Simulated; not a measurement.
**NaMg$_{15}$O$_{16}$ (cell with a defect): density, localisation and related maps**

The calculation's input:

```
crystal:
  lattice:
    - [-4.2140464025, 4.2140464025, -4.2140464025]
    - [4.2140464025, 4.2140464025, 4.2140464025]
    - [4.2140464025, -4.2140464025, -4.2140464025]
  atoms:
    - { symbol: Na, position: [0.25, 0.75, 0.0], spin: 0.143 }
    - { symbol: Mg, position: [0.0, 0.0, 0.0] }
    - { symbol: Mg, position: [0.5, 0.75, 0.75] }
    - { symbol: Mg, position: [0.75, 0.25, 0.0] }
    - { symbol: Mg, position: [0.25, 0.0, 0.75] }
    - { symbol: Mg, position: [0.5, 0.5, 0.0] }
    - { symbol: Mg, position: [0.0, 0.25, 0.75] }
    - { symbol: Mg, position: [0.75, 0.75, 0.5] }
    - { symbol: Mg, position: [0.5, 0.0, 0.5] }
    - { symbol: Mg, position: [0.75, 0.5, 0.75] }
    - { symbol: Mg, position: [0.0, 0.75, 0.25] }
    - { symbol: Mg, position: [0.25, 0.25, 0.5] }
    - { symbol: Mg, position: [0.0, 0.5, 0.5] }
    - { symbol: Mg, position: [0.75, 0.0, 0.25] }
    - { symbol: Mg, position: [0.5, 0.25, 0.25] }
    - { symbol: Mg, position: [0.25, 0.5, 0.25] }
    - { symbol: O, position: [0.25, 0.5, 0.75], spin: 0.143 }
    - { symbol: O, position: [0.0, 0.75, 0.75], spin: 0.143 }
    - { symbol: O, position: [0.5, 0.5, 0.5] }
    - { symbol: O, position: [0.75, 0.0, 0.75] }
    - { symbol: O, position: [0.25, 0.75, 0.5] }
    - { symbol: O, position: [0.5, 0.25, 0.75] }
    - { symbol: O, position: [0.0, 0.0, 0.5] }
    - { symbol: O, position: [0.75, 0.5, 0.25] }
    - { symbol: O, position: [0.5, 0.75, 0.25], spin: 0.143 }
    - { symbol: O, position: [0.75, 0.25, 0.5] }
    - { symbol: O, position: [0.0, 0.5, 0.0], spin: 0.143 }
    - { symbol: O, position: [0.25, 0.0, 0.25], spin: 0.143 }
    - { symbol: O, position: [0.0, 0.25, 0.25] }
    - { symbol: O, position: [0.75, 0.75, 0.0] }
    - { symbol: O, position: [0.5, 0.0, 0.0], spin: 0.143 }
    - { symbol: O, position: [0.25, 0.25, 0.0] }
  host:
    lattice:
      - [0.0, 2.1070232013, 2.1070232013]
      - [2.1070232013, 0.0, 2.1070232013]
      - [2.1070232013, 2.1070232013, 0.0]
    atoms:
      - { symbol: Mg, position: [0.0, 0.0, 0.0] }
      - { symbol: O, position: [0.5, 0.5, 0.5] }
basis:
  ecutwfc: 420
  xc_grid: 2
kpoints:
  mp_grid: { grid: [2, 2, 2], shift: [0.5, 0.5, 0.5] }
hamiltonian:
  xc: pbesol
scf:
  occupations: { method: gaussian, width: 0.02 }
  lower_state_search: "off"
output:
  forces: true
  stress: false
  eigenvalues: true
  populations: true
  charged_corrections:
    defect_position: [0.25, 0.75, 0.0]
    epsilon: [[10.3598, 0.0, 0.0], [0.0, 10.3598, 0.0], [0.0, 0.0, 10.3598]]
  write_density: true
  write_potential: true
  elf: true
  volumetric_format: npy
magnetization:
  spin_polarized: true
relax:
  adjacent_minimum: "off"
  f_tol: 0.03
  max_steps: 40
```

Launched as:

```sh
dft run input.yaml --threads 8 --pin off --max-ram 16384MiB --backend cpu --events-out ev --progress --plain --runs-dir out
```

The fields are those of the run's last geometry, not of the input's.

Spin-polarised.

The calculation used an electronic-structure code, DFT PBEsol, scalar-relativistic, plane waves, PAW.

In a PAW calculation such maps are meaningful between the atoms, not at the nuclei.

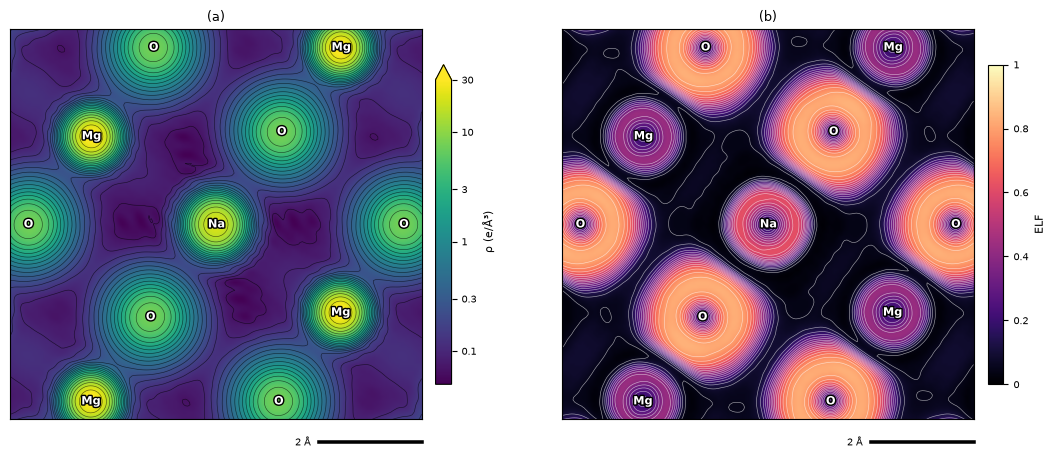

Figure 1. (a) valence pseudo-density; (b) ELF on the (001) plane of the calculation cell.

What does the map show?

- The plane passes through Na, Mg and O nuclei.
- Mg–O (2.01 Å): the density is about 0.42 e/Å³ at the midpoint; the ELF peaks at about 0.85 in the valence shell of O, 0.6 Å from its nucleus, and is about 0.35 at the midpoint.
- Na–O (2.21 Å): ρ is about 0.24 e/Å³ halfway; the ELF peaks at about 0.85 in the valence shell of O, 0.6 Å from its nucleus, and is about 0.10 at the midpoint; no localised pair shows between them.
- Mg–O (2.11 Å): ρ at the midpoint is about 0.33 e/Å³; the ELF peaks at about 0.85 in the valence shell of O, 0.6 Å from its nucleus, and is about 0.30 at the midpoint.
- Between the atoms the lowest density in this plane is 0.05 e/Å³.
- The features right at Na lie inside the PAW spheres, where the map follows smoothed inner orbitals and isn't to be read closely.

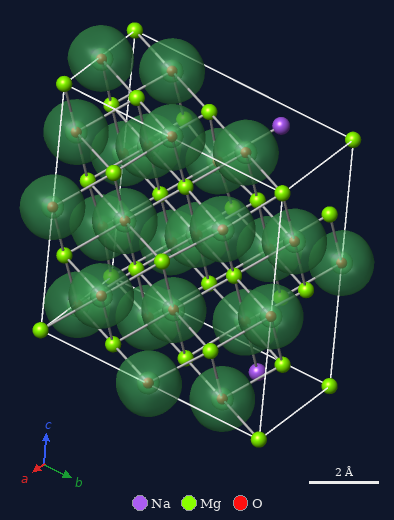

Figure 2. Isosurface of the electron localisation function at 0.65 (green), seen slightly off an axis. Only the valence region is drawn (cores and ρ < 0.01 e/Å³ removed). Sticks mark near contacts.

Where are the electrons localised?

The ELF exceeds this value in 16 regions wrapped around O (the valence shell of each), counted in one cell of 32 atoms. Regions shared between cells count once.

Metal or insulator at this level of theory?

It has no gap at the Fermi level at this level of theory.

Run time: the PBEsol relaxation behind this (32 atoms in its input) took 16 s of wall time on 8 threads of Arm Neoverse V1, with a peak memory of 1.1 GiB. The machine was shared, so the time is rough. The program was a development build.
